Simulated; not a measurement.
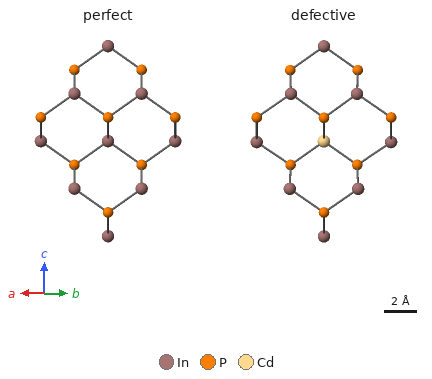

Left: perfect InP. Right: the same region with one point defect, after relaxing the atoms in a supercell of 16 sites. The picture is a ball-and-stick view of the atoms within 6.0 Å of one point, in a slice 5.0 Å thick across the line of sight, seen along [110].

All numbers below come from DFT PBE, scalar-relativistic, plane waves, PAW. Settings: plane-wave cutoff 420 eV; k-point mesh 3 × 3 × 3; occupations gaussian; smearing width 0.02 eV; no spin polarisation. The cell is small and the k-mesh coarse, so the numbers are rough. A uniform background neutralises the charged cell. The axes drawn are those of the host's conventional cell.

What kind of defect was made?

Answer. An indium atom is replaced by cadmium.

The charge state of the cell is −1.

How does the lattice respond?

Answer. In the host the In atom has 4 P at 2.58 Å; the Cd atom ends with 4 P at 2.56 Å. Of the host's atoms, an indium atom moves furthest from its site, by 0.05 Å.

Wall-clock times with 16 atoms in the input, where recorded: PBE single point, 24 s; PBE relaxation, 2.3 min. They ran on 4 threads of Intel Xeon at 2.1 GHz (Emerald Rapids). Each time covers all that its run computed. The machines were shared, and the program was a development build.
